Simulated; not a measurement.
Ti16H3CO: geometry relaxation (part 3 of 4)

Continued. System: Ti16H3CO (slab, 21 atoms in the cell). Method: DFT PBE, scalar-relativistic, plane waves, PAW, no spin polarisation; cutoff 420 eV, 6×6×1 k-mesh, Gaussian smearing of 0.1 eV. The structure derives from an entry of the Crystallography Open Database. The input holds or restrains some coordinates. It belongs to a series of runs on one base structure; here: OCH3 put at a top Ti site.

Geometry of the input (Å; fractional positions):
```
5.8769  0.0000  0.0000
-2.9385  5.0896  0.0000
0.0000  0.0000  28.0275
Ti 0.3333  0.1667  0.3033
Ti 0.3333  0.6667  0.3033
Ti 0.8333  0.1667  0.3033
Ti 0.8333  0.6667  0.3033
Ti 0.1667  0.3333  0.3862
Ti 0.1667  0.8333  0.3862
Ti 0.6667  0.3333  0.3862
Ti 0.6667  0.8333  0.3862
Ti 0.3333  0.1667  0.4725
Ti 0.3333  0.6667  0.4725
Ti 0.8333  0.1667  0.4725
Ti 0.8333  0.6667  0.4725
Ti 0.1667  0.3333  0.5497
Ti 0.1667  0.8333  0.5497
Ti 0.6667  0.3333  0.5497
Ti 0.6667  0.8333  0.5497
O  0.1667  0.3333  0.6303
C  0.3041  0.4062  0.6742
H  0.1635  0.3308  0.7035
H  0.4336  0.3235  0.6762
H  0.4201  0.6197  0.6763
```

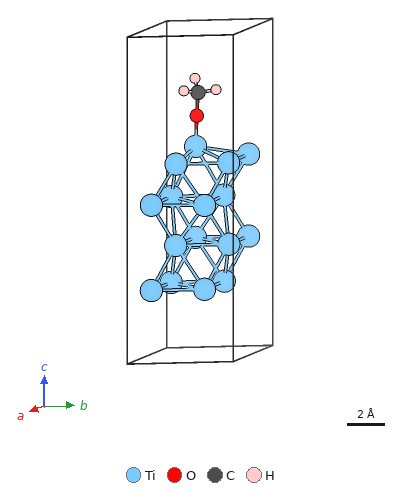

*The geometry at step 6 of the log (ball-and-stick view of the cell of the calculation, with the vacuum cut short, seen slightly off an axis).*

## Output, continued
```
  k-point 19: bands = ["-54.4940", "-54.4921", "-54.4883", "-54.4704", "-54.4558", "-54.4537", "-54.4468", "-54.3160", "-54.2960", "-54.2919", "-54.2606", "-54.2555", "-54.2002", "-54.1857", "-54.1688", "-54.1618", "-30.9873", "-30.9278", "-30.9168", "-30.9110", "-30.9025", "-30.8993", "-30.8958", "-30.8886", "-30.8580", "-30.8566", "-30.8432", "-30.8330", "-30.7792", "-30.7560", "-30.7454", "-30.7396", "-30.7358", "-30.7295", "-30.7079", "-30.6834", "-30.6344", "-30.6298", "-30.5921", "-30.5891", "-30.5846", "-30.5550", "-30.5501", "-30.5481", "-30.5470", "-30.5305", "-30.5261", "-30.5247", "-30.5140", "-30.4901", "-30.4644", "-30.4522", "-30.4209", "-30.3999", "-30.3888", "-30.3779", "-30.3695", "-30.3661", "-30.3575", "-30.3503", "-30.3296", "-30.3021", "-30.2734", "-30.2576", "-19.6305", "-11.3355", "-6.0675", "-5.8856", "-5.8377", "-2.6239", "-2.4935", "-1.7827", "-1.7302", "-0.9222", "-0.8363", "0.0951", "0.2173", "0.2837", "0.2887", "0.5129", "0.5297", "0.7091", "0.7456", "0.7653", "0.7811", "1.2490", "1.2743", "1.3724", "1.3933", "1.5132", "1.5339", "1.5789", "1.6106", "1.7507", "1.7955", "1.8206", "1.8636", "1.8993", "1.9095", "2.1011", "2.1020", "2.1175", "2.2835", "2.3090", "2.4090", "2.4439", "2.5431", "2.5539", "2.5858", "2.6144", "2.7752", "2.8190", "2.9691", "3.0550", "3.0634", "3.0733", "3.1777", "3.2286", "3.3147", "3.4197", "3.4466", "3.5860", "3.5866", "3.6375"]
--- Relaxed structure (20 steps of the walk, 20 accepted, 0 SCFs on fresh bases) ---
  F+E_penalty+E_count = -40855.73890887 eV   max|allowed force component| = 5.036e-3 eV/Å
  atoms:
    - { symbol: Ti, position: [0.33333333330000003, 0.16666666670000002, 0.30327352130000007] }
    - { symbol: Ti, position: [0.33333333330000003, 0.6666666667000001, 0.30327352130000007] }
    - { symbol: Ti, position: [0.8333333333, 0.16666666670000002, 0.30327352130000007] }
    - { symbol: Ti, position: [0.8333333333000001, 0.6666666667000001, 0.30327352130000007] }
    - { symbol: Ti, position: [0.16666666670000002, 0.33333333330000003, 0.38623905970000005] }
    - { symbol: Ti, position: [0.16666666670000002, 0.8333333333000001, 0.38623905970000005] }
    - { symbol: Ti, position: [0.6666666667000001, 0.33333333330000003, 0.38623905970000005] }
    - { symbol: Ti, position: [0.6666666667000001, 0.8333333333000001, 0.38623905970000005] }
    - { symbol: Ti, position: [0.33567870958306095, 0.17235084412572177, 0.47253365979114353] }
    - { symbol: Ti, position: [0.3356591503703123, 0.6634076532903566, 0.47252499659883307] }
    - { symbol: Ti, position: [0.832654902201088, 0.16642380989142147, 0.4723573784049476] }
    - { symbol: Ti, position: [0.8268733162690561, 0.66356555505771, 0.47255700646421206] }
    - { symbol: Ti, position: [0.16208205693777697, 0.33105473554496595, 0.5517049348015086] }
    - { symbol: Ti, position: [0.1665118055601968, 0.8331989855870657, 0.5462656424255673] }
    - { symbol: Ti, position: [0.6683235205894013, 0.3310191433242401, 0.5517419907513973] }
    - { symbol: Ti, position: [0.6682198190583024, 0.8373478045791086, 0.5517357317100436] }
    - { symbol: O, position: [0.49958557156514405, 0.4997129944057091, 0.5949179128905538] }
    - { symbol: C, position: [0.4981449072639801, 0.4990965678008788, 0.6464823437239141] }
    - { symbol: H, position: [0.29366499954292624, 0.395094649129703, 0.6591841536763317] }
    - { symbol: H, position: [0.6015833614615781, 0.39866529434422, 0.6594814218380373] }
    - { symbol: H, position: [0.5979831913901612, 0.7030199154925888, 0.6594552978881003] }
```

## Trajectory as extended XYZ (Å, eV, eV/Å), 20 frames, from step=1 to step=20
```
21
Lattice="5.8769 0.0000 0.0000 -2.9385 5.0896 0.0000 0.0000 0.0000 28.0275" Properties=species:S:1:pos:R:3:forces:R:3 step=1 energy=-40853.42478
Ti    1.4692    0.8483    8.5000    0.0068   0.0001   0.5946
Ti    0.0000    3.3930    8.5000    0.0035   0.0059   0.5949
Ti    4.4077    0.8483    8.5000   -0.0065  -0.0037   0.5948
Ti    2.9385    3.3930    8.5000   -0.0038  -0.0021   0.6106
Ti    0.0000    1.6965   10.8253   -0.0053  -0.0032  -0.5678
Ti   -1.4692    4.2413   10.8253   -0.0172  -0.0101  -0.6024
Ti    2.9385    1.6965   10.8253    0.0013   0.0197  -0.5905
Ti    1.4692    4.2413   10.8253    0.0177  -0.0090  -0.5905
Ti    1.4692    0.8483   13.2428    0.0899  -0.0309  -0.1545
Ti    0.0000    3.3930   13.2428    0.0177   0.0918  -0.1517
Ti    4.4077    0.8483   13.2428   -0.1170  -0.0664  -0.1948
Ti    2.9385    3.3930   13.2428    0.0074   0.0046   0.1014
Ti    0.0000    1.6965   15.4057   -0.0066  -0.0056   3.5380
Ti   -1.4692    4.2413   15.4057    0.0338   0.0204  -0.0993
Ti    2.9385    1.6965   15.4057   -0.0213  -0.0639  -0.1607
Ti    1.4692    4.2413   15.4057   -0.0659   0.0116  -0.1636
O     0.0000    1.6965   17.6657    0.0911   0.0573  -2.6395
C     0.5938    2.0672   18.8957   -0.4336  -0.2712  -1.0114
H    -0.0112    1.6835   19.7173   -0.1461  -0.0933   0.4035
H     1.5978    1.6464   18.9517    0.4361  -0.0776   0.2446
H     0.6476    3.1542   18.9561    0.1183   0.4260   0.2449
21
Lattice="5.8769 0.0000 0.0000 -2.9385 5.0896 0.0000 0.0000 0.0000 28.0275" Properties=species:S:1:pos:R:3:forces:R:3 step=2 energy=-40854.29072
Ti    1.4692    0.8483    8.5000    0.0155  -0.0076   0.5958
Ti    0.0000    3.3930    8.5000    0.0012   0.0173   0.5963
Ti    4.4077    0.8483    8.5000   -0.0142  -0.0082   0.5911
Ti    2.9385    3.3930    8.5000   -0.0022  -0.0012   0.6261
Ti    0.0000    1.6965   10.8253   -0.0061  -0.0038  -0.4051
Ti   -1.4692    4.2413   10.8253   -0.0011  -0.0010  -0.6148
Ti    2.9385    1.6965   10.8253   -0.0029   0.0086  -0.6177
Ti    1.4692    4.2413   10.8253    0.0056  -0.0071  -0.6175
Ti    1.4644    0.8524   13.2460   -0.1054   0.0397  -0.0748
Ti    0.0011    3.3866   13.2462   -0.0187  -0.1111  -0.0757
Ti    4.4089    0.8491   13.2416    0.1030   0.0596  -0.0726
Ti    2.9397    3.3938   13.2502    0.0158   0.0094  -0.0726
Ti    0.0018    1.6975   15.6017   -0.0088  -0.0054   2.5715
Ti   -1.4660    4.2433   15.3976    0.0283   0.0152  -0.0687
Ti    2.9361    1.6891   15.3902   -0.0273  -0.0299  -0.0976
Ti    1.4617    4.2427   15.3899   -0.0406  -0.0101  -0.0977
O     0.0281    1.7141   17.5848    0.3111   0.1940  -1.6091
C     0.5850    2.0617   18.8457   -0.1921  -0.1203  -0.4858
H    -0.0263    1.6741   19.6749   -0.1293  -0.0816  -0.0511
H     1.5991    1.6474   18.9482    0.0730  -0.0410  -0.0090
H     0.6490    3.1549   18.9523   -0.0056   0.0840  -0.0101
21
Lattice="5.8769 0.0000 0.0000 -2.9385 5.0896 0.0000 0.0000 0.0000 28.0275" Properties=species:S:1:pos:R:3:forces:R:3 step=3 energy=-40854.49024
Ti    1.4692    0.8483    8.5000    0.0094  -0.0042   0.5937
Ti    0.0000    3.3930    8.5000    0.0011   0.0103   0.5939
Ti    4.4077    0.8483    8.5000   -0.0087  -0.0051   0.5932
Ti    2.9385    3.3930    8.5000   -0.0025  -0.0014   0.6407
Ti    0.0000    1.6965   10.8253   -0.0036  -0.0023  -0.2704
Ti   -1.4692    4.2413   10.8253    0.0206   0.0117  -0.6599
Ti    2.9385    1.6965   10.8253   -0.0022  -0.0214  -0.6618
Ti    1.4692    4.2413   10.8253   -0.0199   0.0086  -0.6619
Ti    1.4403    0.8617   13.2435   -0.0191   0.0143  -0.0208
Ti   -0.0029    3.3612   13.2434    0.0030  -0.0239  -0.0212
Ti    4.4342    0.8637   13.2422    0.0104   0.0058  -0.0177
Ti    2.9417    3.3950   13.2317    0.0078   0.0053  -0.1188
Ti    0.0060    1.7002   15.7967   -0.2129  -0.1325  -2.0794
Ti   -1.4634    4.2445   15.3879   -0.0198  -0.0124  -0.0557
Ti    2.9324    1.6879   15.3780   -0.0168   0.0113  -0.0824
Ti    1.4586    4.2399   15.3778    0.0009  -0.0212  -0.0821
O     0.0648    1.7370   17.5192    0.5875   0.3666   2.9239
C     0.5782    2.0574   18.8078   -0.0272  -0.0173   0.0821
H    -0.0450    1.6624   19.6335   -0.1346  -0.0841  -0.3503
H     1.5943    1.6440   18.9367   -0.1054  -0.0258  -0.1712
H     0.6438    3.1520   18.9406   -0.0691  -0.0832  -0.1731
21
Lattice="5.8769 0.0000 0.0000 -2.9385 5.0896 0.0000 0.0000 0.0000 28.0275" Properties=species:S:1:pos:R:3:forces:R:3 step=4 energy=-40854.59169
Ti    1.4692    0.8483    8.5000    0.0060  -0.0032   0.5702
Ti    0.0000    3.3930    8.5000    0.0003   0.0069   0.5702
Ti    4.4077    0.8483    8.5000   -0.0086  -0.0051   0.5717
Ti    2.9385    3.3930    8.5000   -0.0048  -0.0028   0.6033
Ti    0.0000    1.6965   10.8253   -0.0108  -0.0070  -0.3120
Ti   -1.4692    4.2413   10.8253    0.0551   0.0318  -0.8202
Ti    2.9385    1.6965   10.8253   -0.0055  -0.0602  -0.8252
Ti    1.4692    4.2413   10.8253   -0.0553   0.0252  -0.8256
Ti    1.4179    0.8641   13.1945   -0.0024  -0.0052   0.1279
Ti   -0.0119    3.3401   13.1942   -0.0058   0.0009   0.1280
Ti    4.4371    0.8651   13.1919    0.0128   0.0071   0.1273
Ti    2.9373    3.3924   13.1490   -0.0040  -0.0026  -0.0564
Ti    0.0084    1.7017   15.8989   -0.0795  -0.0487   0.0420
Ti   -1.4791    4.2350   15.3129   -0.1334  -0.0775   0.1082
Ti    2.9202    1.6872   15.2931    0.0128   0.1542   0.1359
Ti    1.4519    4.2290   15.2928    0.1406  -0.0651   0.1366
O     0.1123    1.7666   17.7059    0.2548   0.1589  -0.1248
C     0.6263    2.0871   18.9795   -0.1754  -0.1097  -0.1143
H    -0.0267    1.6742   19.7687    0.0244   0.0157  -0.0627
H     1.6370    1.6631   19.0977   -0.0277   0.0206   0.0094
H     0.6813    3.1815   19.1011    0.0067  -0.0340   0.0093
21
Lattice="5.8769 0.0000 0.0000 -2.9385 5.0896 0.0000 0.0000 0.0000 28.0275" Properties=species:S:1:pos:R:3:forces:R:3 step=5 energy=-40854.65160
Ti    1.4692    0.8483    8.5000    0.0226  -0.0111   0.6062
Ti    0.0000    3.3930    8.5000    0.0030   0.0250   0.6063
Ti    4.4077    0.8483    8.5000   -0.0272  -0.0153   0.6001
Ti    2.9385    3.3930    8.5000   -0.0010  -0.0005   0.6067
Ti    0.0000    1.6965   10.8253    0.0120   0.0080  -0.1641
Ti   -1.4692    4.2413   10.8253    0.0586   0.0249  -0.6686
Ti    2.9385    1.6965   10.8253   -0.0118  -0.0688  -0.7098
Ti    1.4692    4.2413   10.8253   -0.0564   0.0368  -0.7085
Ti    1.4343    0.8572   13.2805    0.0003  -0.0119  -0.0439
Ti    0.0006    3.3585   13.2809   -0.0058   0.0046  -0.0446
Ti    4.4439    0.8745   13.2587    0.0165   0.0122   0.0152
Ti    2.9371    3.3915   13.1578   -0.0072  -0.0032   0.0508
Ti    0.0599    1.7338   15.8611   -0.1860  -0.1174   0.1246
Ti   -1.5293    4.1957   15.3872    0.0057   0.0505  -0.0907
Ti    2.9455    1.7410   15.3701    0.1233  -0.0234  -0.0897
Ti    1.5225    4.2400   15.3701    0.0063   0.0604  -0.0868
O     0.2733    1.8677   17.6437    0.0857   0.0522   0.1084
C     0.6382    2.0959   18.9785   -0.0257  -0.0184  -0.0200
H    -0.0938    1.6363   19.6676    0.0425   0.0273  -0.1022
H     1.6331    1.6619   19.1792   -0.0504   0.0185   0.0041
H     0.6805    3.1804   19.1796   -0.0052  -0.0506   0.0060
21
Lattice="5.8769 0.0000 0.0000 -2.9385 5.0896 0.0000 0.0000 0.0000 28.0275" Properties=species:S:1:pos:R:3:forces:R:3 step=6 energy=-40854.66987
Ti    1.4692    0.8483    8.5000    0.0252  -0.0014   0.5981
Ti    0.0000    3.3930    8.5000    0.0094   0.0213   0.5985
Ti    4.4077    0.8483    8.5000   -0.0295  -0.0161   0.5974
Ti    2.9385    3.3930    8.5000   -0.0049  -0.0039   0.6064
Ti    0.0000    1.6965   10.8253    0.0305   0.0184  -0.2018
Ti   -1.4692    4.2413   10.8253    0.0480   0.0347  -0.7074
Ti    2.9385    1.6965   10.8253   -0.0079  -0.0762  -0.7467
Ti    1.4692    4.2413   10.8253   -0.0778   0.0200  -0.7432
Ti    1.4336    0.8625   13.2604    0.0144   0.0258   0.0167
Ti   -0.0130    3.3551   13.2632    0.0299   0.0057   0.0156
Ti    4.4551    0.8702   13.2394   -0.0098  -0.0039  -0.0126
Ti    2.9325    3.3902   13.1505   -0.0302  -0.0196  -0.0138
Ti    0.0288    1.7158   15.8717   -0.1025  -0.0648  -0.0764
Ti   -1.5399    4.2120   15.3599   -0.0105  -0.0344   0.0140
Ti    2.9735    1.7314   15.3430    0.0542  -0.0278   0.0002
Ti    1.5111    4.2454   15.3464    0.0320   0.1029  -0.0006
O     0.3269    1.9019   17.6335    0.0594   0.0385   0.0191
C     0.6563    2.1024   18.9773   -0.0155  -0.0047  -0.0181
H    -0.0964    1.6289   19.6235   -0.0533  -0.0342   0.0624
H     1.6405    1.6628   19.2016    0.0420  -0.0233  -0.0025
H     0.6927    3.1784   19.2083   -0.0033   0.0430  -0.0056
21
Lattice="5.8769 0.0000 0.0000 -2.9385 5.0896 0.0000 0.0000 0.0000 28.0275" Properties=species:S:1:pos:R:3:forces:R:3 step=7 energy=-40854.67964
Ti    1.4692    0.8483    8.5000    0.0288   0.0041   0.6006
Ti    0.0000    3.3930    8.5000    0.0156   0.0213   0.6008
Ti    4.4077    0.8483    8.5000   -0.0327  -0.0170   0.5904
Ti    2.9385    3.3930    8.5000   -0.0046  -0.0045   0.6028
Ti    0.0000    1.6965   10.8253    0.0578   0.0366  -0.2149
Ti   -1.4692    4.2413   10.8253    0.0411   0.0323  -0.6986
Ti    2.9385    1.6965   10.8253   -0.0208  -0.0839  -0.7647
Ti    1.4692    4.2413   10.8253   -0.0911   0.0073  -0.7603
Ti    1.4387    0.8662   13.2642    0.0056   0.0108   0.0171
Ti   -0.0087    3.3590   13.2676    0.0251  -0.0001   0.0205
Ti    4.4629    0.8729   13.2241   -0.0075   0.0082  -0.0276
Ti    2.9276    3.3867   13.1459   -0.0226  -0.0146  -0.0169
Ti    0.0001    1.6968   15.8644   -0.0273  -0.0117  -0.0640
Ti   -1.5493    4.2061   15.3551   -0.0041  -0.0210   0.0496
Ti    3.0004    1.7261   15.3351    0.0220  -0.0495   0.0411
Ti    1.5231    4.2734   15.3402   -0.0100   0.0673   0.0421
O     0.3753    1.9329   17.6107    0.0314   0.0167  -0.0500
C     0.6655    2.1071   18.9669    0.0008   0.0090   0.0063
H    -0.1060    1.6211   19.5828   -0.0246  -0.0154   0.0393
H     1.6439    1.6639   19.2112    0.0264  -0.0219  -0.0055
H     0.6959    3.1792   19.2195   -0.0092   0.0259  -0.0078
21
Lattice="5.8769 0.0000 0.0000 -2.9385 5.0896 0.0000 0.0000 0.0000 28.0275" Properties=species:S:1:pos:R:3:forces:R:3 step=8 energy=-40854.68639
Ti    1.4692    0.8483    8.5000    0.0317   0.0098   0.6041
Ti    0.0000    3.3930    8.5000    0.0215   0.0204   0.6057
Ti    4.4077    0.8483    8.5000   -0.0361  -0.0183   0.5769
Ti    2.9385    3.3930    8.5000   -0.0002  -0.0029   0.5981
Ti    0.0000    1.6965   10.8253    0.1059   0.0682  -0.2539
Ti   -1.4692    4.2413   10.8253    0.0197   0.0165  -0.6644
Ti    2.9385    1.6965   10.8253   -0.0466  -0.0898  -0.7807
Ti    1.4692    4.2413   10.8253   -0.1065  -0.0115  -0.7719
Ti    1.4442    0.8647   13.2721   -0.0039  -0.0047   0.0053
Ti   -0.0043    3.3656   13.2785    0.0051   0.0015   0.0037
Ti    4.4705    0.8779   13.1957   -0.0017   0.0070  -0.0327
Ti    2.9127    3.3771   13.1494    0.0112   0.0043   0.0033
Ti   -0.0403    1.6732   15.8227    0.1529   0.0993   0.0706
Ti   -1.5691    4.1953   15.3589    0.0511   0.0134   0.0549
Ti    3.0424    1.7024   15.3316   -0.1416  -0.0292   0.0952
Ti    1.5292    4.3244   15.3399   -0.0887  -0.0976   0.0928
O     0.4734    1.9954   17.5380    0.0204   0.0059  -0.1925
C     0.7099    2.1336   18.9111   -0.0469  -0.0151   0.0359
H    -0.0883    1.6293   19.4826    0.0566   0.0354  -0.0096
H     1.6783    1.6809   19.1834   -0.0121   0.0155  -0.0187
H     0.7264    3.2001   19.1945    0.0082  -0.0284  -0.0220
21
Lattice="5.8769 0.0000 0.0000 -2.9385 5.0896 0.0000 0.0000 0.0000 28.0275" Properties=species:S:1:pos:R:3:forces:R:3 step=9 energy=-40854.70470
Ti    1.4692    0.8483    8.5000    0.0292   0.0093   0.6028
Ti    0.0000    3.3930    8.5000    0.0201   0.0187   0.6044
Ti    4.4077    0.8483    8.5000   -0.0350  -0.0179   0.5758
Ti    2.9385    3.3930    8.5000   -0.0005  -0.0029   0.5973
Ti    0.0000    1.6965   10.8253    0.1036   0.0678  -0.2729
Ti   -1.4692    4.2413   10.8253    0.0047   0.0040  -0.6464
Ti    2.9385    1.6965   10.8253   -0.0506  -0.0848  -0.7633
Ti    1.4692    4.2413   10.8253   -0.0988  -0.0119  -0.7543
Ti    1.4381    0.8573   13.2721   -0.0029  -0.0021   0.0054
Ti   -0.0091    3.3646   13.2779   -0.0017  -0.0009   0.0054
Ti    4.4607    0.8744   13.1971   -0.0047   0.0014  -0.0085
Ti    2.9036    3.3708   13.1594    0.0183   0.0097   0.0249
Ti   -0.0430    1.6721   15.7928    0.1000   0.0648   0.0677
Ti   -1.5756    4.1883   15.3649    0.0308   0.0087   0.0273
Ti    3.0267    1.6878   15.3447   -0.0988  -0.0301   0.0796
Ti    1.5126    4.3199   15.3524   -0.0773  -0.0711   0.0799
O     0.5308    2.0297   17.4875    0.0347   0.0171  -0.2068
C     0.7740    2.1743   18.8598   -0.0378  -0.0144   0.0581
H    -0.0201    1.6724   19.4404    0.0644   0.0408  -0.0408
H     1.7443    1.7228   19.1280   -0.0148   0.0255  -0.0163
H     0.7906    3.2423   19.1371    0.0159  -0.0324  -0.0193
21
Lattice="5.8769 0.0000 0.0000 -2.9385 5.0896 0.0000 0.0000 0.0000 28.0275" Properties=species:S:1:pos:R:3:forces:R:3 step=10 energy=-40854.74943
Ti    1.4692    0.8483    8.5000    0.0258   0.0100   0.6013
Ti    0.0000    3.3930    8.5000    0.0186   0.0151   0.6035
Ti    4.4077    0.8483    8.5000   -0.0321  -0.0159   0.5714
Ti    2.9385    3.3930    8.5000    0.0011  -0.0026   0.5987
Ti    0.0000    1.6965   10.8253    0.1105   0.0740  -0.3218
Ti   -1.4692    4.2413   10.8253   -0.0241  -0.0122  -0.6256
Ti    2.9385    1.6965   10.8253   -0.0559  -0.0774  -0.7451
Ti    1.4692    4.2413   10.8253   -0.0939  -0.0223  -0.7358
Ti    1.4328    0.8499   13.2700    0.0011   0.0048   0.0160
Ti   -0.0183    3.3643   13.2762    0.0032  -0.0030   0.0167
Ti    4.4514    0.8683   13.1907   -0.0030  -0.0009  -0.0074
Ti    2.8879    3.3607   13.1740    0.0189   0.0124   0.0211
Ti   -0.0600    1.6616   15.7408    0.1350   0.0867   0.0865
Ti   -1.5934    4.1791   15.3655    0.0506   0.0124   0.0201
Ti    3.0239    1.6622   15.3561   -0.1981   0.0236   0.1417
Ti    1.4899    4.3276   15.3652   -0.0821  -0.1810   0.1435
O     0.6645    2.1093   17.3787    0.0912   0.0561  -0.4188
C     0.8962    2.2495   18.7556   -0.0616  -0.0323   0.1088
H     0.0945    1.7429   19.3225    0.0936   0.0592  -0.0280
H     1.8638    1.7969   19.0318   -0.0193   0.0325  -0.0205
H     0.9085    3.3162   19.0383    0.0202  -0.0394  -0.0242
```

Run time: the PBE relaxation behind this (21 atoms in its input) took 12 min of wall time on 4 threads of Intel Xeon 6975P-C (Granite Rapids), with a peak memory of 3.3 GiB. Launch command: `dft run input.yaml --threads 4 --pin off --max-ram 10240MiB --backend cpu --events-out ev --progress --plain --runs-dir out`. The host was shared, and the program was a development build.
